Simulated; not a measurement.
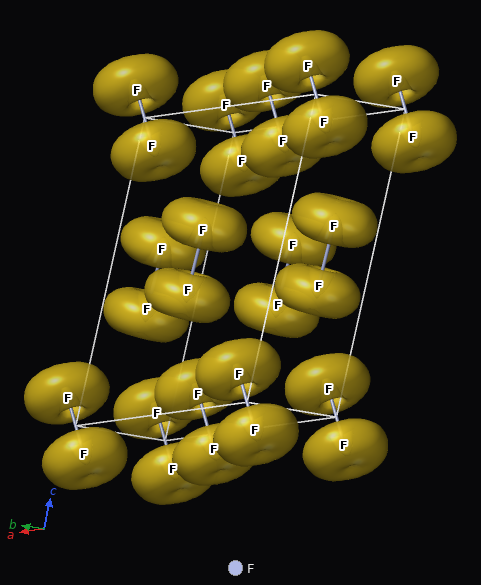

The picture shows: F. Isosurface of the electron localisation function at 0.65 (yellow), seen at an oblique angle. Core shells and regions of very low density are left out. Sticks mark near contacts.

Space group C2/m; a cell that goes back to a database of computed crystals (as listed there, or changed since), not necessarily the ambient phase; started from the database structure prototype, which need not be the ambient phase; not relaxed (largest force 1.0 eV/Å).

Level of theory: DFT, PBE0, plane waves, PAW.

> Describe the localisation domains.

At this value the surface marks out eight regions wrapped around F (the valence shell of each), counted in one cell of 8 atoms. Any copies at cell faces, edges or corners count once.

Values along some short contacts:
F–F (1.40 Å): the ELF peaks at about 0.65 between the atoms.

> Metal or insulator at this level of theory?

It is gapped, with a Kohn–Sham gap of 6.7 eV on the k-point mesh, an upper bound to the gap of this method.

The PBE0 single point behind this (4 atoms in its input) took 68 s (wall time) on 2 threads of Arm Neoverse V1, with a peak memory of 1.1 GiB. The command was `dft run input.yaml --threads 2 --pin off --max-ram 2211MiB --backend cpu --events-out ev --progress --plain --runs-dir out`. The host was shared with other jobs. The program was a development build.
